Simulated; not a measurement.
RbNbO3, space group P4mm (No. 99), a = 3.845 Å, b = 3.845 Å, c = 5.508 Å, α = 90.00°, β = 90.00°, γ = 90.00°

```
site  Wyckoff       x       y       z
  Rb       1a  0.0000  0.0000  0.0619
  Nb       1b  0.5000  0.5000  0.5544
  O1       1b  0.5000  0.5000  0.8787
  O2       2c  0.5000  0.0000  0.4647
```

Origin: coordinates from a relaxation with the program, DFT PBE+D3(BJ), scalar-relativistic, plane waves, PAW.

**Describe the coordination of Nb.**

NbO5: a slightly distorted square pyramid (coordination number 5, S = 0.13; next best trigonal bipyramid, S = 5.6). Bonds: 1 × Nb–O 1.79 Å and 4 × Nb–O 1.98 Å. The next neighbour, not counted, lies at 3.72 Å.

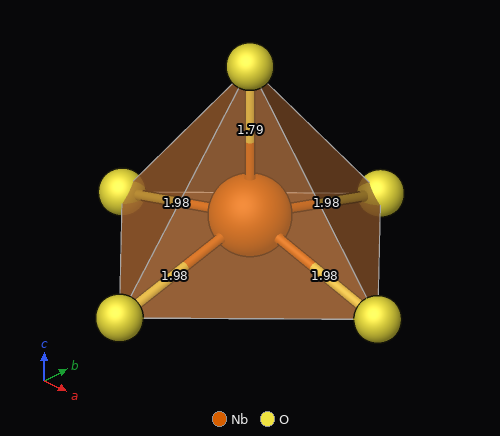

The polyhedron about Nb. Shape measures S are computed against regular polyhedra or, for capped shapes, the nearer of the equal-edge and equal-bond forms.

Cost: the PBE+D3(BJ) cell relaxation behind this (5 atoms in its input) took 1.9 min of wall time on one thread of Arm Neoverse V2. The host was shared with other jobs. The program was a development build.
